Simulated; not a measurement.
# PbI2: a two-dimensional strain map

This session takes PbI2 and sets out to map the energy over biaxial and axial strain.

Method: DFT LDA, scalar-relativistic, plane waves, PAW.

## 1. The system as given

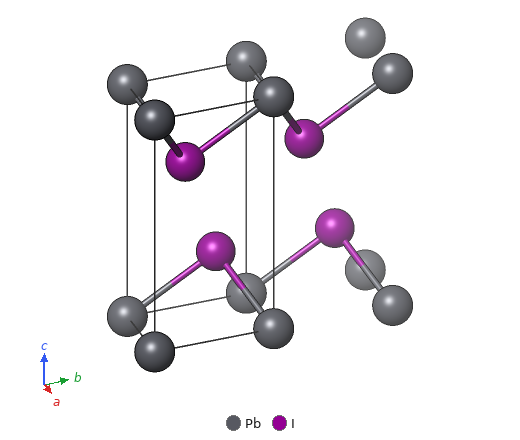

Start, viewed slightly off an axis; lead dark grey, iodine purple. 1×2×1 cells are drawn. Atoms on the faces are drawn again on the opposite ones.

Coordinates:

```cif
data_structure
_symmetry_space_group_name_H-M 'P 1'
_symmetry_Int_Tables_number 1
_cell_length_a 4.5550
_cell_length_b 4.5550
_cell_length_c 6.9770
_cell_angle_alpha 90.000
_cell_angle_beta 90.000
_cell_angle_gamma 120.000
_cell_volume 125.37
loop_
_atom_site_label
_atom_site_type_symbol
_atom_site_fract_x
_atom_site_fract_y
_atom_site_fract_z
_atom_site_occupancy
Pb1 Pb 0.00000 0.00000 0.00000 1
I1 I 0.33333 0.66667 0.26500 1
I2 I 0.66667 0.33333 0.73500 1
```

No relaxation comes first: the listed cell is the starting point.

## 2. Zero of the scan

Input file input.yaml:

```yaml
crystal:
  lattice:
    - [4.5550018558, 0.0, 0.0]
    - [-2.2775009279, 3.9447473214, 0.0]
    - [0.0, 0.0, 6.977]
  atoms:
    - { symbol: Pb, position: [0.0, 0.0, 0.0] }
    - { symbol: I, position: [0.3333333333, 0.6666666667, 0.265] }
    - { symbol: I, position: [0.6666666667, 0.3333333333, 0.735] }
basis:
  ecutwfc: 420
kpoints:
  mp_grid: { grid: [9, 9, 4] }
hamiltonian:
  xc: lda
scf:
  occupations: { method: gaussian, width: 0.05 }
output:
  forces: true
  stress: true
  eigenvalues: true
```

Command:

```
> dft run input.yaml --threads 1 --pin off --max-ram 1228MiB --backend cpu --events-out ev --progress --plain --runs-dir out
```

The program printed (excerpt; [...] marks lines left out):

```text
Warning: RAYON_NUM_THREADS=1 ignored (pool sized by the plan → 1); use --threads N
[...]
Pseudopotentials: kind: paw
Pseudopotential: Pb, paw, valence charge 14, recommended cutoff 420 eV (normal), Pb.paw
Pseudopotential: I, paw, valence charge 17, recommended cutoff 420 eV (normal), I.paw
Functional definition: SPW92
[...]
Crystal: 3 atoms, lattice volume = 125.365 Å³
Basis set: ecut = 420 eV, 2453 PW (Γ)
Bands: 29, of which v1, the nominal top of the filled ones, is band 24 counted from 1 (23 counted from 0)
Symmetry: 12 space group operations
Space group: P-3m1 (ITA 164), of the structure as read, at distance tolerance 5.0e-5 Å
k-points: 43 of 324
[...]
SCF iter   1: F=—  HF=-26315.812949 eV  |F-HF|=—  |Δ(HF+E_count)|=         —  Δρ=3.97e-3  dr2=1.48e-2  ethr=1.77e-3  ⟨swp⟩=8.3  Hψ=6380  notcnv=0
[...]
SCF iter   7: F=-26315.807366 eV  HF=-26315.807366 eV  |F-HF|=1.66e-9  |Δ(HF+E_count)|=   3.86e-8  Δρ=2.16e-6  dr2=6.76e-9  ethr=2.08e-10  ⟨swp⟩=5.0  Hψ=4207  notcnv=0
[...]
SCF converged after 7 iterations
Free energy (F): -26315.807366 eV
[...]
E sigma→0 (E₀):  -26315.807366 eV
Fermi energy:    5.859084 eV
[...]
--- Forces (eV/Å), atoms counted from 1 ---
  atom   1  Pb     0.00000000     0.00000000     0.00000000
  atom   2  I     -0.00000000    -0.00000000    -0.07078578
  atom   3  I      0.00000000     0.00000000     0.07078578
[...]
--- Stress (GPa, compression-positive) ---
       -1.083377      -0.000000      -0.000000
        0.000000      -1.083377      -0.000000
       -0.000000      -0.000000      -1.003179
  P = ⅓ Tr σ = -1.0566 GPa (-10.566 kbar)
--- Band table (eV; the first three rows and the last of 43) ---
[...]
```

Wall time 4.2 s (1 thread of an x86-64 CPU, shared host); peak memory 0.45 GiB.

Reference values: F = -26315.8074 eV; pressure -1.06 GPa; largest force 0.071 eV/Å; gap on the mesh 2.04 eV.

## 3. Next: a two-dimensional strain map

The cell is strained by p along both x and y and by q along z, with fractional coordinates fixed.

## 4. At p = -0.080, q = -0.080

input.yaml: that of step 2 with these lines changed.

```diff
@@ -2,5 +2,5 @@
   lattice:
-    - [4.5550018558, 0.0, 0.0]
-    - [-2.2775009279, 3.9447473214, 0.0]
-    - [0.0, 0.0, 6.977]
+    - [4.1906017073, 0.0, 0.0]
+    - [-2.0953008537, 3.6291675357, 0.0]
+    - [0.0, 0.0, 6.41884]
   atoms:
```

Command:

```
> dft run input.yaml --threads 1 --pin off --max-ram 1228MiB --backend cpu --events-out ev --progress --plain --runs-dir out
```

The program printed (excerpt; [...] marks lines left out):

```text
Warning: RAYON_NUM_THREADS=1 ignored (pool sized by the plan → 1); use --threads N
[...]
[... 4 set-up lines as earlier in the session ...]
[...]
Crystal: 3 atoms, lattice volume = 97.620 Å³
Basis set: ecut = 420 eV, 1911 PW (Γ)
Bands: 29, of which v1, the nominal top of the filled ones, is band 24 counted from 1 (23 counted from 0)
[... 1 set-up line as earlier in the session ...]
Space group: P-3m1 (ITA 164), of the structure as read, at distance tolerance 4.6e-5 Å
k-points: 43 of 324
[...]
SCF iter   1: F=—  HF=-26315.188764 eV  |F-HF|=—  |Δ(HF+E_count)|=         —  Δρ=4.53e-3  dr2=1.15e-2  ethr=1.77e-3  ⟨swp⟩=8.2  Hψ=6658  notcnv=0
[...]
SCF iter   6: F=-26315.185309 eV  HF=-26315.185308 eV  |F-HF|=1.76e-8  |Δ(HF+E_count)|=   3.08e-7  Δρ=5.35e-6  dr2=4.89e-8  ethr=2.08e-10  ⟨swp⟩=8.0  Hψ=5751  notcnv=0
[...]
SCF converged after 6 iterations
Free energy (F): -26315.185309 eV
[...]
E sigma→0 (E₀):  -26315.185309 eV
Fermi energy:    9.589339 eV
[...]
--- Forces (eV/Å), atoms counted from 1 ---
  atom   1  Pb     0.00000000     0.00000000     0.00000000
  atom   2  I      0.00000000     0.00000000     1.65297725
  atom   3  I     -0.00000000    -0.00000000    -1.65297725
[...]
--- Stress (GPa, compression-positive) ---
       10.737675       0.000000       0.000000
        0.000000      10.737675       0.000000
        0.000000       0.000000      10.810442
  P = ⅓ Tr σ = 10.7619 GPa (107.619 kbar)
--- Band table (eV; the first three rows and the last of 43) ---
[...]
```

It took 3 s on 1 thread of an x86-64 CPU, shared host; peak memory 0.42 GiB.

## 5. At p = -0.080, q = 0.000

input.yaml: that of step 4 with these lines changed.

```diff
@@ -4,3 +4,3 @@
     - [-2.0953008537, 3.6291675357, 0.0]
-    - [0.0, 0.0, 6.41884]
+    - [0.0, 0.0, 6.977]
   atoms:
```

Command:

```
> dft run input.yaml --threads 1 --pin off --max-ram 1228MiB --backend cpu --events-out ev --progress --plain --runs-dir out
```

The program printed (excerpt; [...] marks lines left out):

```text
Warning: RAYON_NUM_THREADS=1 ignored (pool sized by the plan → 1); use --threads N
[...]
[... 4 set-up lines as earlier in the session ...]
[...]
Crystal: 3 atoms, lattice volume = 106.109 Å³
Basis set: ecut = 420 eV, 2057 PW (Γ)
Bands: 29, of which v1, the nominal top of the filled ones, is band 24 counted from 1 (23 counted from 0)
[... 1 set-up line as earlier in the session ...]
Space group: P-3m1 (ITA 164), of the structure as read, at distance tolerance 4.7e-5 Å
k-points: 43 of 324
[...]
SCF iter   1: F=—  HF=-26315.594637 eV  |F-HF|=—  |Δ(HF+E_count)|=         —  Δρ=4.46e-3  dr2=1.26e-2  ethr=1.77e-3  ⟨swp⟩=8.1  Hψ=6500  notcnv=0
[...]
SCF iter   7: F=-26315.590603 eV  HF=-26315.590603 eV  |F-HF|=1.20e-8  |Δ(HF+E_count)|=   5.78e-8  Δρ=3.44e-6  dr2=3.02e-8  ethr=2.08e-10  ⟨swp⟩=7.4  Hψ=5179  notcnv=0
[...]
SCF converged after 7 iterations
Free energy (F): -26315.590603 eV
[...]
E sigma→0 (E₀):  -26315.590603 eV
Fermi energy:    8.468953 eV
[...]
--- Forces (eV/Å), atoms counted from 1 ---
  atom   1  Pb     0.00000000     0.00000000     0.00000000
  atom   2  I      0.00000000    -0.00000000     0.89270222
  atom   3  I     -0.00000000     0.00000000    -0.89270222
[...]
--- Stress (GPa, compression-positive) ---
        5.626110       0.000000       0.000000
       -0.000000       5.626110      -0.000000
       -0.000000      -0.000000       4.759572
  P = ⅓ Tr σ = 5.3373 GPa (53.373 kbar)
--- Band table (eV; the first three rows and the last of 43) ---
[...]
```

Run time: 3.4 s. Hardware: 1 thread of an x86-64 CPU, shared host; peak memory 0.43 GiB.

## 6. Point p = -0.080, q = 0.080

input.yaml: that of step 5 with these lines changed.

```diff
@@ -4,3 +4,3 @@
     - [-2.0953008537, 3.6291675357, 0.0]
-    - [0.0, 0.0, 6.977]
+    - [0.0, 0.0, 7.53516]
   atoms:
```

Command:

```
> dft run input.yaml --threads 1 --pin off --max-ram 1228MiB --backend cpu --events-out ev --progress --plain --runs-dir out
```

The program printed (excerpt; [...] marks lines left out):

```text
Warning: RAYON_NUM_THREADS=1 ignored (pool sized by the plan → 1); use --threads N
[...]
[... 4 set-up lines as earlier in the session ...]
[...]
Crystal: 3 atoms, lattice volume = 114.598 Å³
Basis set: ecut = 420 eV, 2215 PW (Γ)
Bands: 29, of which v1, the nominal top of the filled ones, is band 24 counted from 1 (23 counted from 0)
[... 1 set-up line as earlier in the session ...]
Space group: P-3m1 (ITA 164), of the structure as read, at distance tolerance 4.9e-5 Å
k-points: 43 of 324
[...]
SCF iter   1: F=—  HF=-26315.718874 eV  |F-HF|=—  |Δ(HF+E_count)|=         —  Δρ=4.41e-3  dr2=1.76e-2  ethr=1.77e-3  ⟨swp⟩=8.0  Hψ=6442  notcnv=0
[...]
SCF iter   7: F=-26315.713794 eV  HF=-26315.713794 eV  |F-HF|=1.18e-9  |Δ(HF+E_count)|=   3.60e-8  Δρ=2.14e-6  dr2=5.19e-9  ethr=2.08e-10  ⟨swp⟩=5.0  Hψ=4193  notcnv=0
[...]
SCF converged after 7 iterations
Free energy (F): -26315.713794 eV
[...]
E sigma→0 (E₀):  -26315.713794 eV
Fermi energy:    7.450264 eV
[...]
--- Forces (eV/Å), atoms counted from 1 ---
  atom   1  Pb    -0.00000000    -0.00000000     0.00000000
  atom   2  I      0.00000000    -0.00000000     0.17242394
  atom   3  I     -0.00000000     0.00000000    -0.17242394
[...]
--- Stress (GPa, compression-positive) ---
        2.365030      -0.000000       0.000000
        0.000000       2.365030      -0.000000
        0.000000      -0.000000       0.083700
  P = ⅓ Tr σ = 1.6046 GPa (16.046 kbar)
--- Band table (eV; the first three rows and the last of 43) ---
[...]
```

It took 3.8 s on 1 thread of an x86-64 CPU, shared host; peak memory 0.44 GiB.

## 7. p = 0.000, q = -0.080

input.yaml: that of step 6 with these lines changed.

```diff
@@ -2,5 +2,5 @@
   lattice:
-    - [4.1906017073, 0.0, 0.0]
-    - [-2.0953008537, 3.6291675357, 0.0]
-    - [0.0, 0.0, 7.53516]
+    - [4.5550018558, 0.0, 0.0]
+    - [-2.2775009279, 3.9447473214, 0.0]
+    - [0.0, 0.0, 6.41884]
   atoms:
```

Command:

```
> dft run input.yaml --threads 1 --pin off --max-ram 1228MiB --backend cpu --events-out ev --progress --plain --runs-dir out
```

The program printed (excerpt; [...] marks lines left out):

```text
[...]
SCF converged after 7 iterations
Free energy (F): -26315.776559 eV
[...]
E sigma→0 (E₀):  -26315.776559 eV
Fermi energy:    6.908186 eV
[...]
--- Forces (eV/Å), atoms counted from 1 ---
  atom   1  Pb    -0.00000000     0.00000000     0.00000000
  atom   2  I      0.00000000     0.00000000     0.40774347
  atom   3  I      0.00000000    -0.00000000    -0.40774347
[...]
--- Stress (GPa, compression-positive) ---
        1.216858       0.000000       0.000000
        0.000000       1.216858      -0.000000
        0.000000      -0.000000       2.123730
  P = ⅓ Tr σ = 1.5191 GPa (15.191 kbar)
--- Band table (eV; the first three rows and the last of 43) ---
[...]
```

It took 3.7 s on 1 thread of an x86-64 CPU, shared host; peak memory 0.44 GiB.

## 8. At p = 0.000, q = 0.080

input.yaml: that of step 7 with these lines changed.

```diff
@@ -4,3 +4,3 @@
     - [-2.2775009279, 3.9447473214, 0.0]
-    - [0.0, 0.0, 6.41884]
+    - [0.0, 0.0, 7.53516]
   atoms:
```

Command:

```
> dft run input.yaml --threads 1 --pin off --max-ram 1228MiB --backend cpu --events-out ev --progress --plain --runs-dir out
```

The program printed (excerpt; [...] marks lines left out):

```text
Warning: RAYON_NUM_THREADS=1 ignored (pool sized by the plan → 1); use --threads N
[...]
[... 4 set-up lines as earlier in the session ...]
[...]
Crystal: 3 atoms, lattice volume = 135.394 Å³
Basis set: ecut = 420 eV, 2683 PW (Γ)
Bands: 29, of which v1, the nominal top of the filled ones, is band 24 counted from 1 (23 counted from 0)
[... 1 set-up line as earlier in the session ...]
Space group: P-3m1 (ITA 164), of the structure as read, at distance tolerance 5.1e-5 Å
k-points: 43 of 324
[...]
SCF iter   1: F=—  HF=-26315.673840 eV  |F-HF|=—  |Δ(HF+E_count)|=         —  Δρ=3.94e-3  dr2=2.52e-2  ethr=1.77e-3  ⟨swp⟩=8.3  Hψ=6285  notcnv=0
[...]
SCF iter   7: F=-26315.665759 eV  HF=-26315.665759 eV  |F-HF|=5.49e-9  |Δ(HF+E_count)|=   4.54e-8  Δρ=1.98e-6  dr2=7.85e-9  ethr=2.08e-10  ⟨swp⟩=5.1  Hψ=4315  notcnv=0
[...]
SCF converged after 7 iterations
Free energy (F): -26315.665759 eV
[...]
E sigma→0 (E₀):  -26315.665759 eV
Fermi energy:    5.035921 eV
[...]
--- Forces (eV/Å), atoms counted from 1 ---
  atom   1  Pb    -0.00000000    -0.00000000     0.00000000
  atom   2  I     -0.00000000     0.00000000    -0.52735003
  atom   3  I      0.00000000    -0.00000000     0.52735003
[...]
--- Stress (GPa, compression-positive) ---
       -2.401575       0.000000      -0.000000
        0.000000      -2.401575       0.000000
       -0.000000       0.000000      -3.419561
  P = ⅓ Tr σ = -2.7409 GPa (-27.409 kbar)
--- Band table (eV; the first three rows and the last of 43) ---
[...]
```

Wall time 4.5 s (1 thread of an x86-64 CPU, shared host); peak memory 0.46 GiB.

## 9. At p = 0.080, q = -0.080

input.yaml: that of step 8 with these lines changed.

```diff
@@ -2,5 +2,5 @@
   lattice:
-    - [4.5550018558, 0.0, 0.0]
-    - [-2.2775009279, 3.9447473214, 0.0]
-    - [0.0, 0.0, 7.53516]
+    - [4.9194020043, 0.0, 0.0]
+    - [-2.4597010021, 4.2603271071, 0.0]
+    - [0.0, 0.0, 6.41884]
   atoms:
```

Command:

```
> dft run input.yaml --threads 1 --pin off --max-ram 1228MiB --backend cpu --events-out ev --progress --plain --runs-dir out
```

The program printed (excerpt; [...] marks lines left out):

```text
[...]
SCF converged after 7 iterations
Free energy (F): -26315.611360 eV
[...]
E sigma→0 (E₀):  -26315.611360 eV
Fermi energy:    4.877259 eV
[...]
--- Forces (eV/Å), atoms counted from 1 ---
  atom   1  Pb     0.00000000     0.00000000    -0.00000000
  atom   2  I      0.00000000     0.00000000    -0.25400375
  atom   3  I     -0.00000000    -0.00000000     0.25400375
[...]
--- Stress (GPa, compression-positive) ---
       -3.338515      -0.000000      -0.000000
       -0.000000      -3.338515      -0.000000
       -0.000000      -0.000000      -1.533056
  P = ⅓ Tr σ = -2.7367 GPa (-27.367 kbar)
--- Band table (eV; the first three rows and the last of 43) ---
[...]
```

Wall time 4.3 s (1 thread of an x86-64 CPU, shared host); peak memory 0.46 GiB.

## 10. At p = 0.080, q = 0.000

input.yaml: that of step 9 with these lines changed.

```diff
@@ -4,3 +4,3 @@
     - [-2.4597010021, 4.2603271071, 0.0]
-    - [0.0, 0.0, 6.41884]
+    - [0.0, 0.0, 6.977]
   atoms:
```

Command:

```
> dft run input.yaml --threads 1 --pin off --max-ram 1228MiB --backend cpu --events-out ev --progress --plain --runs-dir out
```

The program printed (excerpt; [...] marks lines left out):

```text
[...]
SCF converged after 7 iterations
Free energy (F): -26315.438781 eV
[...]
E sigma→0 (E₀):  -26315.438781 eV
Fermi energy:    3.969496 eV
[...]
--- Forces (eV/Å), atoms counted from 1 ---
  atom   1  Pb    -0.00000000    -0.00000000     0.00000000
  atom   2  I     -0.00000000     0.00000000    -0.56707290
  atom   3  I      0.00000000    -0.00000000     0.56707290
[...]
--- Stress (GPa, compression-positive) ---
       -4.117650       0.000000      -0.000000
        0.000000      -4.117650      -0.000000
       -0.000000      -0.000000      -3.129325
  P = ⅓ Tr σ = -3.7882 GPa (-37.882 kbar)
--- Band table (eV; the first three rows and the last of 43) ---
[...]
```

Run time: 5.1 s. Hardware: 1 thread of an x86-64 CPU, shared host; peak memory 0.47 GiB.

## 11. Point p = 0.080, q = 0.080

input.yaml: that of step 10 with these lines changed.

```diff
@@ -4,3 +4,3 @@
     - [-2.4597010021, 4.2603271071, 0.0]
-    - [0.0, 0.0, 6.977]
+    - [0.0, 0.0, 7.53516]
   atoms:
```

Command:

```
> dft run input.yaml --threads 1 --pin off --max-ram 1228MiB --backend cpu --events-out ev --progress --plain --runs-dir out
```

The program printed (excerpt; [...] marks lines left out):

```text
Warning: RAYON_NUM_THREADS=1 ignored (pool sized by the plan → 1); use --threads N
[...]
[... 4 set-up lines as earlier in the session ...]
[...]
Crystal: 3 atoms, lattice volume = 157.924 Å³
Basis set: ecut = 420 eV, 3067 PW (Γ)
Bands: 29, of which v1, the nominal top of the filled ones, is band 24 counted from 1 (23 counted from 0)
[... 1 set-up line as earlier in the session ...]
Space group: P-3m1 (ITA 164), of the structure as read, at distance tolerance 5.4e-5 Å
k-points: 43 of 324
[...]
SCF iter   1: F=—  HF=-26315.175455 eV  |F-HF|=—  |Δ(HF+E_count)|=         —  Δρ=3.71e-3  dr2=4.07e-2  ethr=1.77e-3  ⟨swp⟩=8.7  Hψ=6166  notcnv=0
[...]
SCF iter   7: F=-26315.162933 eV  HF=-26315.162933 eV  |F-HF|=2.75e-9  |Δ(HF+E_count)|=   2.75e-8  Δρ=2.37e-6  dr2=1.31e-8  ethr=2.08e-10  ⟨swp⟩=7.0  Hψ=5263  notcnv=0
[...]
SCF converged after 7 iterations
Free energy (F): -26315.162933 eV
[...]
E sigma→0 (E₀):  -26315.162933 eV
Fermi energy:    3.238144 eV
[...]
--- Forces (eV/Å), atoms counted from 1 ---
  atom   1  Pb     0.00000000    -0.00000000     0.00000000
  atom   2  I      0.00000000     0.00000000    -0.86632996
  atom   3  I     -0.00000000    -0.00000000     0.86632996
[...]
--- Stress (GPa, compression-positive) ---
       -4.412658      -0.000000       0.000000
       -0.000000      -4.412658       0.000000
        0.000000       0.000000      -4.375266
  P = ⅓ Tr σ = -4.4002 GPa (-44.002 kbar)
--- Band table (eV; the first three rows and the last of 43) ---
[...]
```

Wall time 4.5 s (1 thread of an x86-64 CPU, shared host); peak memory 0.48 GiB.

## 12. Point p = -0.080, q = -0.040

input.yaml: that of step 11 with these lines changed.

```diff
@@ -2,5 +2,5 @@
   lattice:
-    - [4.9194020043, 0.0, 0.0]
-    - [-2.4597010021, 4.2603271071, 0.0]
-    - [0.0, 0.0, 7.53516]
+    - [4.1906017073, 0.0, 0.0]
+    - [-2.0953008537, 3.6291675357, 0.0]
+    - [0.0, 0.0, 6.69792]
   atoms:
```

Command:

```
> dft run input.yaml --threads 1 --pin off --max-ram 1228MiB --backend cpu --events-out ev --progress --plain --runs-dir out
```

The program printed (excerpt; [...] marks lines left out):

```text
Warning: RAYON_NUM_THREADS=1 ignored (pool sized by the plan → 1); use --threads N
[...]
[... 4 set-up lines as earlier in the session ...]
[...]
Crystal: 3 atoms, lattice volume = 101.865 Å³
Basis set: ecut = 420 eV, 1961 PW (Γ)
Bands: 29, of which v1, the nominal top of the filled ones, is band 24 counted from 1 (23 counted from 0)
[... 2 set-up lines as earlier in the session ...]
k-points: 43 of 324
[...]
SCF iter   1: F=—  HF=-26315.431651 eV  |F-HF|=—  |Δ(HF+E_count)|=         —  Δρ=4.51e-3  dr2=1.22e-2  ethr=1.77e-3  ⟨swp⟩=7.9  Hψ=6535  notcnv=0
[...]
SCF iter   6: F=-26315.427941 eV  HF=-26315.427941 eV  |F-HF|=5.29e-9  |Δ(HF+E_count)|=   3.52e-7  Δρ=6.13e-6  dr2=7.98e-8  ethr=2.08e-10  ⟨swp⟩=8.2  Hψ=6045  notcnv=0
[...]
SCF converged after 6 iterations
Free energy (F): -26315.427941 eV
[...]
E sigma→0 (E₀):  -26315.427941 eV
Fermi energy:    9.012116 eV
[...]
--- Forces (eV/Å), atoms counted from 1 ---
  atom   1  Pb     0.00000000    -0.00000000     0.00000000
  atom   2  I     -0.00000000     0.00000000     1.27195919
  atom   3  I      0.00000000    -0.00000000    -1.27195919
[...]
--- Stress (GPa, compression-positive) ---
        7.902048       0.000000      -0.000000
        0.000000       7.902048       0.000000
       -0.000000       0.000000       7.581704
  P = ⅓ Tr σ = 7.7953 GPa (77.953 kbar)
--- Band table (eV; the first three rows and the last of 43) ---
[...]
```

Wall time 3.1 s (1 thread of an x86-64 CPU, shared host); peak memory 0.43 GiB.

## 13. Point p = -0.080, q = 0.040

input.yaml: that of step 12 with these lines changed.

```diff
@@ -4,3 +4,3 @@
     - [-2.0953008537, 3.6291675357, 0.0]
-    - [0.0, 0.0, 6.69792]
+    - [0.0, 0.0, 7.25608]
   atoms:
```

Command:

```
> dft run input.yaml --threads 1 --pin off --max-ram 1228MiB --backend cpu --events-out ev --progress --plain --runs-dir out
```

The program printed (excerpt; [...] marks lines left out):

```text
[...]
SCF converged after 7 iterations
Free energy (F): -26315.683120 eV
[...]
E sigma→0 (E₀):  -26315.683120 eV
Fermi energy:    7.953633 eV
[...]
--- Forces (eV/Å), atoms counted from 1 ---
  atom   1  Pb    -0.00000000     0.00000000     0.00000000
  atom   2  I      0.00000000    -0.00000000     0.52390976
  atom   3  I     -0.00000000     0.00000000    -0.52390976
[...]
--- Stress (GPa, compression-positive) ---
        3.807201      -0.000000       0.000000
        0.000000       3.807201      -0.000000
       -0.000000      -0.000000       2.276773
  P = ⅓ Tr σ = 3.2971 GPa (32.971 kbar)
--- Band table (eV; the first three rows and the last of 43) ---
[...]
```

It took 3.8 s on 1 thread of an x86-64 CPU, shared host; peak memory 0.44 GiB.

## 14. Point p = -0.040, q = -0.080

input.yaml: that of step 13 with these lines changed.

```diff
@@ -2,5 +2,5 @@
   lattice:
-    - [4.1906017073, 0.0, 0.0]
-    - [-2.0953008537, 3.6291675357, 0.0]
-    - [0.0, 0.0, 7.25608]
+    - [4.3728017816, 0.0, 0.0]
+    - [-2.1864008908, 3.7869574285, 0.0]
+    - [0.0, 0.0, 6.41884]
   atoms:
```

Command:

```
> dft run input.yaml --threads 1 --pin off --max-ram 1228MiB --backend cpu --events-out ev --progress --plain --runs-dir out
```

The program printed (excerpt; [...] marks lines left out):

```text
[...]
SCF converged after 6 iterations
Free energy (F): -26315.604780 eV
[...]
E sigma→0 (E₀):  -26315.604780 eV
Fermi energy:    8.133118 eV
[...]
--- Forces (eV/Å), atoms counted from 1 ---
  atom   1  Pb     0.00000000     0.00000000     0.00000000
  atom   2  I      0.00000000     0.00000000     0.93696477
  atom   3  I     -0.00000000    -0.00000000    -0.93696477
[...]
--- Stress (GPa, compression-positive) ---
        5.132117       0.000000       0.000000
        0.000000       5.132117      -0.000000
        0.000000      -0.000000       5.593618
  P = ⅓ Tr σ = 5.2860 GPa (52.860 kbar)
--- Band table (eV; the first three rows and the last of 43) ---
[...]
```

It took 3.4 s on 1 thread of an x86-64 CPU, shared host; peak memory 0.43 GiB.

[end of part 1 of 2]
